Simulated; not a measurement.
**Mg$_{24}$O$_{25}$: single-point calculation (part 2 of 2)**

Mg$_{24}$O$_{25}$ (defect cell, 49 atoms in the cell); DFT PBE, scalar-relativistic, plane waves, PAW, spin-polarised; cutoff 420 eV, 2×2×2 k-mesh, Gaussian smearing of 0.05 eV, collinear spins. The structure derives from a Materials Project entry.

**What the program printed, continued**
```
  k-point 0 ↑: bands = ["-66.0834", "-66.0817", "-66.0647", "-66.0629", "-66.0139", "-66.0120", "-65.9065", "-65.9038", "-65.8824", "-65.8785", "-65.8743", "-65.8704", "-65.8687", "-65.8666", "-65.8660", "-65.8644", "-65.8629", "-65.8610", "-65.8526", "-65.8491", "-65.7836", "-65.7783", "-65.7200", "-65.7169", "-32.8645", "-32.8620", "-32.8537", "-32.8519", "-32.8449", "-32.8409", "-32.8364", "-32.8350", "-32.8284", "-32.8245", "-32.8200", "-32.8046", "-32.7845", "-32.7823", "-32.7785", "-32.7772",
      "-32.7654", "-32.7635", "-32.6846", "-32.6820", "-32.6757", "-32.6737", "-32.6728", "-32.6699", "-32.6654", "-32.6636", "-32.6583", "-32.6566", "-32.6536", "-32.6511", "-32.6501", "-32.6494", "-32.6480", "-32.6469", "-32.6455", "-32.6443", "-32.6419", "-32.6399", "-32.6390", "-32.6377", "-32.6358", "-32.6346", "-32.6302", "-32.6296", "-32.6291", "-32.6231", "-32.6224", "-32.6212", "-32.6198", "-32.6184", "-32.6160", "-32.6154", "-32.6115", "-32.6102", "-32.6041", "-32.6013",
      "-32.5997", "-32.5986", "-32.5916", "-32.5872", "-32.5607", "-32.5547", "-32.5458", "-32.5408", "-32.5398", "-32.5243", "-32.4929", "-32.4900", "-32.4787", "-32.4770", "-32.4757", "-32.4740", "-11.7487", "-10.5010", "-10.3532", "-10.1317", "-10.0136", "-9.9772", "-9.8417", "-9.7802", "-9.7692", "-9.7129", "-9.7048", "-9.6883", "-9.6687", "-9.6293", "-9.6279", "-9.6133", "-9.6035", "-9.5939", "-9.5788", "-9.5723", "-9.5217", "-9.3706", "-9.3159", "-9.2763",
      "-9.2105", "1.4994", "1.7982", "2.1868", "2.4573", "2.5125", "2.6483", "2.7072", "2.7173", "2.7511", "2.8626", "2.8695", "2.9198", "2.9509", "2.9609", "2.9631", "3.0213", "3.1318", "3.1367", "3.3480", "3.3773", "3.5913", "3.6534", "3.6674", "3.9351", "3.9487", "4.0720", "4.1126", "4.1361", "4.1518", "4.3357", "4.3504", "4.3750", "4.4538", "4.4836", "4.4875", "4.5507", "4.5846", "4.6130", "4.6453",
      "4.6760", "4.6792", "4.7138", "4.7564", "4.7642", "4.7765", "4.7819", "4.8089", "4.8245", "4.8409", "4.8984", "5.0537", "5.2214", "5.3075", "5.4042", "5.4331", "5.4519", "5.4764", "5.5152", "5.5322", "5.5352", "5.5477", "5.5726", "5.5811", "5.5880", "5.5903", "5.5974", "5.6270", "5.6503", "5.6674", "5.7311", "5.7985", "6.0006", "6.1617", "6.3137", "6.4037", "9.9787", "12.3101", "12.3238", "13.4290",
      "13.4814", "13.4840", "13.5385", "13.5617", "13.5730", "13.6529", "13.6643", "13.7637", "13.8012", "13.8259", "13.8738", "13.9492", "13.9817"]
  k-point 1 ↑: bands = ["-66.0834", "-66.0817", "-66.0647", "-66.0629", "-66.0139", "-66.0120", "-65.9065", "-65.9038", "-65.8824", "-65.8785", "-65.8743", "-65.8704", "-65.8687", "-65.8666", "-65.8660", "-65.8644", "-65.8629", "-65.8610", "-65.8526", "-65.8491", "-65.7836", "-65.7783", "-65.7200", "-65.7169", "-32.8645", "-32.8620", "-32.8537", "-32.8519", "-32.8449", "-32.8409", "-32.8364", "-32.8350", "-32.8284", "-32.8245", "-32.8200", "-32.8046", "-32.7845", "-32.7823", "-32.7785", "-32.7772",
      "-32.7654", "-32.7635", "-32.6845", "-32.6819", "-32.6757", "-32.6737", "-32.6726", "-32.6700", "-32.6654", "-32.6639", "-32.6583", "-32.6568", "-32.6536", "-32.6517", "-32.6501", "-32.6494", "-32.6483", "-32.6465", "-32.6455", "-32.6437", "-32.6420", "-32.6399", "-32.6390", "-32.6376", "-32.6357", "-32.6345", "-32.6302", "-32.6295", "-32.6291", "-32.6230", "-32.6225", "-32.6212", "-32.6197", "-32.6185", "-32.6160", "-32.6155", "-32.6114", "-32.6102", "-32.6041", "-32.6013",
      "-32.5996", "-32.5986", "-32.5916", "-32.5873", "-32.5607", "-32.5547", "-32.5458", "-32.5408", "-32.5398", "-32.5243", "-32.4929", "-32.4900", "-32.4787", "-32.4770", "-32.4757", "-32.4740", "-11.7477", "-10.5421", "-10.2964", "-10.1348", "-10.0415", "-9.8756", "-9.8709", "-9.8131", "-9.7701", "-9.7547", "-9.7171", "-9.6884", "-9.6826", "-9.6605", "-9.6433", "-9.6289", "-9.5998", "-9.5978", "-9.5531", "-9.4830", "-9.4655", "-9.4102", "-9.3653", "-9.2532",
      "-9.2101", "1.5078", "1.8140", "2.2100", "2.6115", "2.6366", "2.6404", "2.6514", "2.6985", "2.7175", "2.7593", "2.8313", "2.8529", "2.8746", "2.8922", "3.0243", "3.0381", "3.0533", "3.1028", "3.1734", "3.3168", "3.6098", "3.8941", "3.8961", "3.9184", "4.0029", "4.0220", "4.0744", "4.1905", "4.2120", "4.2341", "4.2572", "4.3657", "4.3964", "4.4971", "4.4982", "4.5208", "4.6054", "4.6387", "4.6495",
      "4.6827", "4.6945", "4.7575", "4.7636", "4.8243", "4.8733", "4.8752", "4.9175", "4.9431", "4.9437", "5.0150", "5.0500", "5.0889", "5.1402", "5.2646", "5.3739", "5.4163", "5.4233", "5.4255", "5.4777", "5.5091", "5.5331", "5.5554", "5.5832", "5.5860", "5.5908", "5.6122", "5.6126", "5.6177", "5.6298", "5.6694", "5.9882", "6.0925", "6.1706", "6.1910", "6.4032", "10.7102", "10.8723", "13.3314", "13.3393",
      "13.3792", "13.4260", "13.5383", "13.5576", "13.6489", "13.6577", "13.6939", "13.7065", "13.7942", "13.7972", "13.8876", "13.9848", "14.0223"]
  k-point 2 ↑: bands = ["-66.0834", "-66.0817", "-66.0647", "-66.0629", "-66.0139", "-66.0120", "-65.9065", "-65.9038", "-65.8824", "-65.8785", "-65.8743", "-65.8704", "-65.8684", "-65.8674", "-65.8658", "-65.8643", "-65.8629", "-65.8609", "-65.8526", "-65.8491", "-65.7836", "-65.7783", "-65.7200", "-65.7169", "-32.8646", "-32.8619", "-32.8537", "-32.8519", "-32.8446", "-32.8408", "-32.8366", "-32.8348", "-32.8287", "-32.8242", "-32.8201", "-32.8047", "-32.7845", "-32.7823", "-32.7785", "-32.7772",
      "-32.7654", "-32.7634", "-32.6844", "-32.6818", "-32.6759", "-32.6739", "-32.6723", "-32.6697", "-32.6656", "-32.6611", "-32.6588", "-32.6558", "-32.6549", "-32.6530", "-32.6523", "-32.6503", "-32.6483", "-32.6466", "-32.6449", "-32.6438", "-32.6406", "-32.6400", "-32.6389", "-32.6379", "-32.6349", "-32.6324", "-32.6319", "-32.6309", "-32.6271", "-32.6257", "-32.6219", "-32.6215", "-32.6197", "-32.6185", "-32.6163", "-32.6125", "-32.6122", "-32.6103", "-32.6058", "-32.6033",
      "-32.5978", "-32.5962", "-32.5920", "-32.5883", "-32.5607", "-32.5548", "-32.5457", "-32.5407", "-32.5397", "-32.5243", "-32.4929", "-32.4900", "-32.4787", "-32.4770", "-32.4757", "-32.4740", "-11.7236", "-10.3456", "-10.3039", "-10.2495", "-10.1162", "-10.0127", "-9.9531", "-9.8763", "-9.8654", "-9.8435", "-9.7965", "-9.7637", "-9.7105", "-9.5990", "-9.5392", "-9.5325", "-9.4901", "-9.4621", "-9.4351", "-9.4103", "-9.4054", "-9.3824", "-9.3608", "-9.3572",
      "-9.2615", "1.4360", "1.5897", "2.2090", "2.6115", "2.6631", "2.6665", "2.7158", "2.8034", "2.8733", "2.8940", "2.9481", "2.9905", "2.9958", "3.0124", "3.0356", "3.2025", "3.2471", "3.2858", "3.3196", "3.4211", "3.4815", "3.5206", "3.6659", "3.7452", "3.7858", "3.8110", "3.8872", "3.9646", "4.1155", "4.1218", "4.2101", "4.2442", "4.3875", "4.4147", "4.4814", "4.5016", "4.5501", "4.6135", "4.6451",
      "4.6635", "4.6820", "4.7064", "4.7294", "4.7405", "4.7896", "4.9474", "5.0012", "5.0331", "5.0723", "5.0913", "5.1493", "5.1667", "5.2481", "5.2969", "5.3367", "5.3615", "5.3891", "5.3898", "5.4271", "5.4295", "5.5192", "5.6202", "5.6522", "5.6881", "5.7156", "5.7565", "5.7660", "5.8009", "5.8293", "5.8630", "5.8903", "5.9080", "5.9104", "6.0343", "6.1830", "11.4739", "11.5895", "12.2591", "12.3526",
      "13.1821", "13.2046", "13.2367", "13.3018", "13.6438", "13.6883", "13.8227", "13.8359", "14.7931", "14.8355", "14.9010", "14.9296", "15.0326"]
  k-point 7 ↓: bands = ["-66.0853", "-66.0836", "-66.0664", "-66.0646", "-66.0156", "-66.0137", "-65.9068", "-65.9041", "-65.8823", "-65.8784", "-65.8744", "-65.8705", "-65.8687", "-65.8666", "-65.8662", "-65.8643", "-65.8629", "-65.8608", "-65.8501", "-65.8466", "-65.7824", "-65.7771", "-65.7191", "-65.7161", "-32.8663", "-32.8643", "-32.8552", "-32.8530", "-32.8460", "-32.8431", "-32.8420", "-32.8355", "-32.8302", "-32.8250", "-32.8223", "-32.8067", "-32.7860", "-32.7838", "-32.7803", "-32.7782",
      "-32.7681", "-32.7662", "-32.6852", "-32.6825", "-32.6750", "-32.6731", "-32.6722", "-32.6697", "-32.6680", "-32.6664", "-32.6569", "-32.6550", "-32.6539", "-32.6515", "-32.6491", "-32.6489", "-32.6468", "-32.6447", "-32.6435", "-32.6427", "-32.6420", "-32.6408", "-32.6393", "-32.6366", "-32.6349", "-32.6338", "-32.6306", "-32.6299", "-32.6281", "-32.6258", "-32.6233", "-32.6205", "-32.6175", "-32.6174", "-32.6157", "-32.6133", "-32.6125", "-32.6082", "-32.6030", "-32.6005",
      "-32.6001", "-32.5957", "-32.5908", "-32.5879", "-32.5571", "-32.5517", "-32.5451", "-32.5403", "-32.5393", "-32.5235", "-32.4905", "-32.4875", "-32.4783", "-32.4766", "-32.4752", "-32.4736", "-10.7037", "-10.2403", "-10.2120", "-10.1995", "-10.0146", "-9.9323", "-9.8734", "-9.8340", "-9.7595", "-9.7125", "-9.6974", "-9.6623", "-9.5732", "-9.5680", "-9.5326", "-9.5316", "-9.5041", "-9.5013", "-9.4358", "-9.4270", "-9.2768", "-9.2696", "-9.2298", "-9.2153",
      "-8.7448", "2.1027", "2.2896", "2.4578", "2.5221", "2.7159", "2.7451", "2.8115", "2.8344", "2.8708", "2.9537", "3.0035", "3.0519", "3.2169", "3.2406", "3.3267", "3.3392", "3.3929", "3.4441", "3.5166", "3.5380", "3.6007", "3.6798", "3.8018", "3.8508", "3.9044", "3.9057", "3.9143", "3.9619", "3.9877", "4.0028", "4.0071", "4.0330", "4.0384", "4.2528", "4.3314", "4.4079", "4.5747", "4.6042", "4.7125",
      "4.7609", "4.7685", "4.7841", "4.8117", "4.8135", "4.8714", "4.9126", "5.0124", "5.0458", "5.0610", "5.0896", "5.0980", "5.2038", "5.2351", "5.5234", "5.5399", "5.5706", "5.5938", "5.6124", "5.6226", "5.6338", "5.6508", "5.6616", "5.6853", "5.7306", "5.7373", "5.7901", "5.8297", "5.8525", "5.9509", "5.9811", "5.9834", "6.0113", "6.4921", "6.8654", "7.2089", "12.2319", "12.3239", "12.3464", "12.4179",
      "12.9858", "13.0075", "13.4291", "13.4865", "13.5835", "13.6938", "13.7193", "13.7205", "13.8919", "14.1526", "14.6363", "14.7021", "14.7773"]
--- Löwdin populations: 49 sites ---
  site symbol       q [e]    m [muB]
     0     Mg      8.4531    -0.0010
     1     Mg      8.4474    -0.0047
     2     Mg      8.4501    -0.0016
     3     Mg      8.4489    -0.0050
     4     Mg      8.4492    -0.0052
     5     Mg      8.4546    -0.0007
     6     Mg      8.4508    -0.0001
     7     Mg      8.4556    -0.0002
     8     Mg      8.4553    -0.0001
     9     Mg      8.4550    -0.0002
    10     Mg      8.4517    -0.0005
    11     Mg      8.4552    -0.0002
    12     Mg      8.4547    -0.0007
    13     Mg      8.4493    -0.0052
    14     Mg      8.4489    -0.0050
    15     Mg      8.4500    -0.0016
    16     Mg      8.4475    -0.0047
    17     Mg      8.4530    -0.0010
    18     Mg      8.4553    -0.0002
    19     Mg      8.4518    -0.0005
    20     Mg      8.4549    -0.0002
    21     Mg      8.4553    -0.0001
    22     Mg      8.4556    -0.0002
    23     Mg      8.4507    -0.0001
    24      O      7.4010     0.0004
    25      O      7.2794     0.2152
    26      O      7.3978     0.0000
    27      O      7.3068     0.1725
    28      O      7.3519     0.0941
    29      O      7.4016     0.0008
    30      O      7.3990     0.0020
    31      O      7.3928     0.0226
    32      O      7.4040     0.0021
    33      O      7.4036     0.0022
    34      O      7.4000     0.0016
    35      O      7.3969     0.0141
    36      O      7.4016     0.0008
    37      O      7.3518     0.0947
    38      O      7.3044     0.1761
    39      O      7.3978     0.0000
    40      O      7.2790     0.2157
    41      O      7.4010     0.0004
    42      O      7.3970     0.0141
    43      O      7.4001     0.0016
    44      O      7.4036     0.0022
    45      O      7.4039     0.0021
    46      O      7.3928     0.0227
    47      O      7.3991     0.0019
    48      O      6.7624     1.0058
  spilling = 0.008504 (of n_electrons = 390.000000)
--- Band densities, each state counted as filled ---
  window                                       electrons  max residual (eV)  cut levels
  e_range: [-0.69, -0.08]            1.875000 + 1.375000             1.2e-6           0
  e_range: [0.08, 0.69]              0.000000 + 2.000000             3.2e-6           0
```

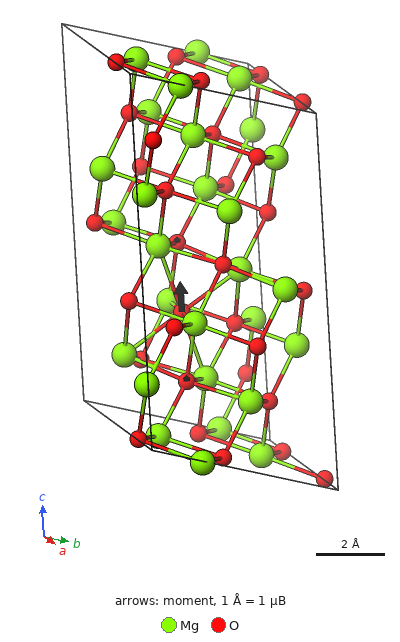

Magnetic moments of the sites as black arrows (ball-and-stick view of the cell of the calculation, seen slightly off an axis); small moments hardly show. The run is collinear, so the axis drawn is arbitrary. Site moments: O49 (0.94 μB); O26, O41 (0.19 μB); O39 (0.16 μB); O28 (0.15 μB); O29, O38 (0.08 μB). They are counted near the atoms and needn't add up to the moment of the cell. Atoms are counted from 1 in the order of the input.

A run of the calculation behind this (49 atoms in its input, 2 SCF iterations) needed 56 s of wall time on 4 threads of Intel Xeon 6975P-C (Granite Rapids), with a peak memory of 3.2 GiB. The command was `dft run input.yaml --threads 4 --pin off --max-ram 10240MiB --backend cpu --events-out ev --progress --plain --runs-dir out`. The host was shared, and the program was a development build.
